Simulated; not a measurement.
# Mn3ZnC (Pm-3m): Heisenberg exchange couplings

Aim: the Heisenberg exchange couplings, for Mn3ZnC (Pm-3m), run from a script.

Program: the Python package of the program. Level of theory: DFT PBEsol, plane waves, PAW. These are calculated values, not measurements.

## Step 1: The system

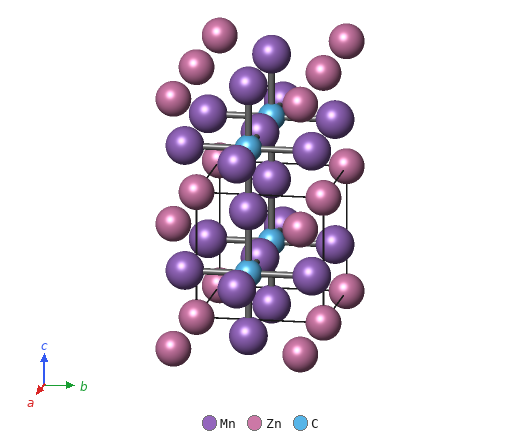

The starting structure, viewed slightly off an axis; manganese purple, zinc pink, carbon blue. 2×1×2 cells are drawn. Atoms on cell faces are repeated.

The script holds or builds the structure itself.

## Step 2: Script

The input, jij.py:

```python
"""Pair couplings between the moments of Mn3ZnC."""

import warnings

import dft
import numpy as np


def main() -> None:
    warnings.simplefilter("ignore", dft.DeckWarning)

    cell = (
        dft.Lattice.of((3.875537, 0.0, 0.0), (0.0, 3.875537, 0.0), (0.0, 0.0, 3.875537))
        .atom("Mn", (0.0, 0.5, 0.5))
        .atom("Mn", (0.5, 0.5, 0.0))
        .atom("Mn", (0.5, 0.0, 0.5))
        .atom("Zn", (0.0, 0.0, 0.0))
        .atom("C", (0.5, 0.5, 0.5))
        .moments(Mn=4)
    )

    calc = cell.calculation()
    calc = calc.functional(dft.Functional.PBESOL).basis(550)
    calc = calc.kpoints(7, 7, 7, center="gamma")
    calc = calc.occupations("fermi_dirac", width=0.05).spin("collinear")
    calc = calc.eigenstates(nscf_kmesh=(6, 6, 6)).exchange_couplings(magnetic=["Mn"])
    couplings = calc.run(threads=1, backend="cpu").exchange_couplings().to_plain()
    for atom in couplings["atoms"]:
        print(atom["site"]["symbol"], atom["role"], "moment", round(atom["moment_mub"], 3), "muB")
    shells = {}
    for pair in couplings["pairs"]:
        key = (pair["site"], pair["partner"], round(float(np.linalg.norm(pair["displacement_ang"])), 2))
        shells.setdefault(key, []).append(1000 * pair["coupling_ev"])
    print("site partner distance (A)  count  mean J (meV)")
    for (i, j, d), values in sorted(shells.items(), key=lambda item: item[0][2])[:8]:
        print(f"{i:4d} {j:7d} {d:12.2f} {len(values):6d} {np.mean(values):13.3f}")
    print("mean-field order:", couplings["mean_field_order"])


if __name__ == "__main__":
    main()
```

## Step 3: Launch

Launch:

```console
python jij.py
```

Log:

```text
Mn magnetic moment 2.303 muB
Mn magnetic moment 2.303 muB
Mn magnetic moment 2.303 muB
Zn relaxed moment -0.006 muB
C relaxed moment -0.005 muB
site partner distance (A)  count  mean J (meV)
   0       1         2.74      4        -4.599
   0       2         2.74      4        -4.599
   1       0         2.74      4        -4.599
   1       2         2.74      4        -4.599
   2       0         2.74      4        -4.599
   2       1         2.74      4        -4.599
   0       0         3.88      6       -11.511
   1       1         3.88      6       -11.511
mean-field order: {'temperature_k': 785.0624799423107, 'q_frac': [-0.5, -0.5, -0.5]}
```

Run time: 4.2 min. Hardware: 1 thread of Arm Neoverse V1, shared host; peak memory 0.94 GiB.

## Step 4: What the engine kept of the run

From the engine's report, whether the script printed it or not:

```tsv
item	value
SCF cycles in all	13
k-points solved	20
plane waves	1743
bands	44
valence electrons	61
free energy (eV)	-15133.95946
Fermi level (eV)	15.054
```

## Step 5: Summary of results

| quantity | value |
| --- | --- |
| free energy | -15133.9595 eV (-3026.7919 eV/atom) |
| gap on the mesh | none |
| moment, net / absolute | 6.91 / 7.64 μB per cell |

**Reading.** Filled and empty levels meet on the mesh: no gap at this level. What to keep in mind:
- The mesh is modest for a metal, so energies can be off by several to tens of meV an atom and pressures by half a GPa or more; differences at equal mesh fare better.
- The structure comes from a database of computed cells and needn't be a stable or known phase.
- The couplings are those of E = -sum over i != j of J_ij e_i.e_j for unit vectors, so J > 0 favours parallel moments. Couplings oscillate with the k-mesh and hold for small turns from this magnetic state; mean-field temperatures overestimate ordering, and where the couplings favour a wavevector other than zero the state started from isn't the stable order.
